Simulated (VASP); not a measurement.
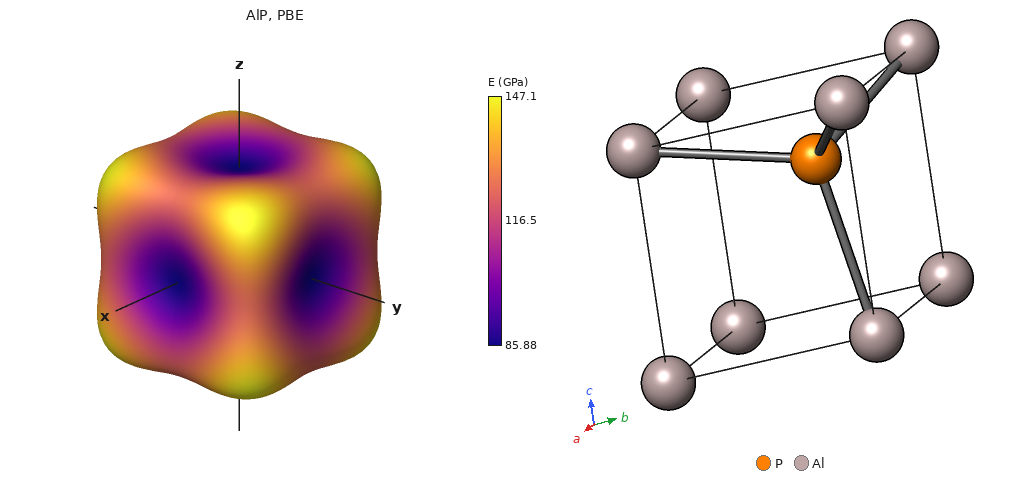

Plotted: Young's modulus as a surface whose radius and colour give its value in each direction for AlP, space group F-43m (No. 216). The cell is drawn beside the plot.

The given structure:
```xyz
2
Lattice="0.0000 2.7532 2.7532 2.7532 0.0000 2.7532 2.7532 2.7532 0.0000" Properties=species:S:1:pos:R:3 pbc="T T T"
P     4.1299    4.1299    4.1299
Al    0.0000    0.0000    0.0000
```

Method: plane-wave DFT, no spin polarisation; elastic constants in Voigt order on the axes of the given cell (VASP 6.6.1). Level: PBE.

```
       setting                                 value
        k mesh                                 6×6×6
   occupations                              Gaussian
smearing width                               0.02 eV
    potentials  VASP PAW PBE potentials, recommended
   wave cutoff                                600 eV
       read at                          relaxed cell
```

The cell shown is the relaxed one, at which the result was read.

> How anisotropic is Young's modulus?

Over all directions E runs from 86 to 147 GPa, a ratio of 1.71.

> What is E along the Cartesian axes and along their diagonal?

E is 86 GPa along x, y and z alike, and 147 GPa along the body diagonal x + y + z.

Timing: the PBE elastic-constant run behind this (2 atoms in its input) needed 93 s of wall time on one MPI rank of Intel Xeon Platinum 8559C (Emerald Rapids). Launch command: `mpirun -np 1 vasp_std > vasp.out`. The host was shared, so the time is rough.
